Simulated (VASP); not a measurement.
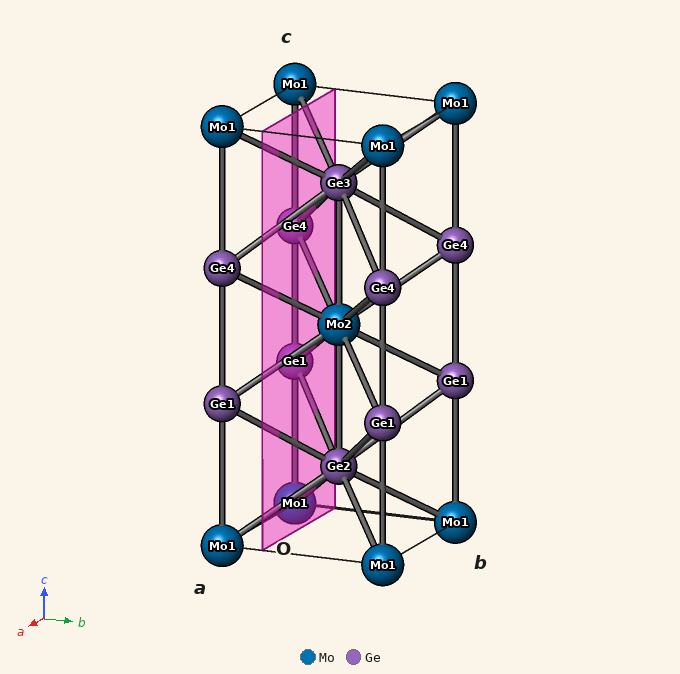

For Ge2Mo, a cell listed in the Materials Project, as set up for an electronic-structure calculation: the shaded plane is a symmetry element of the crystal. Symmetry computed with spglib at a tolerance of 0.002 Å; standard conventional cell.

a = 3.320 Å, b = 3.320 Å, c = 8.186 Å, α = 90.00°, β = 90.00°, γ = 90.00°.

```
atom       x       y       z
 Mo1  0.0000  0.0000  0.0000
 Ge1  0.0000  0.0000  0.3383
 Ge2  0.5000  0.5000  0.1617
 Mo2  0.5000  0.5000  0.5000
 Ge3  0.5000  0.5000  0.8383
 Ge4  0.0000  0.0000  0.6617
```

Q: Is it a mirror or a glide plane, and what is the operation?

A: It is a glide plane with glide vector (1/2, 0, 1/2), parallel to (0 1 0), through (1/2, 1/4, 1/2): x, y, z → x+1/2, −y+1/2, z+1/2.

Q: Onto which atom does it carry each atom (up to whole multiples of a, b and c)?

A: Mo1 → Mo2, Ge1 → Ge3, Ge2 → Ge4, Mo2 → Mo1, Ge3 → Ge1, Ge4 → Ge2.

Q: What is the crystal's space group?

A: I4/mmm, No. 139.

Run time: the PBE single point behind this (3 atoms in its input) took 4.8 min of wall time on one MPI rank of Intel Xeon Platinum 8375C (Ice Lake). Command: `mpirun -np 1 vasp_std > vasp.out`. The host was shared, so the time is rough.
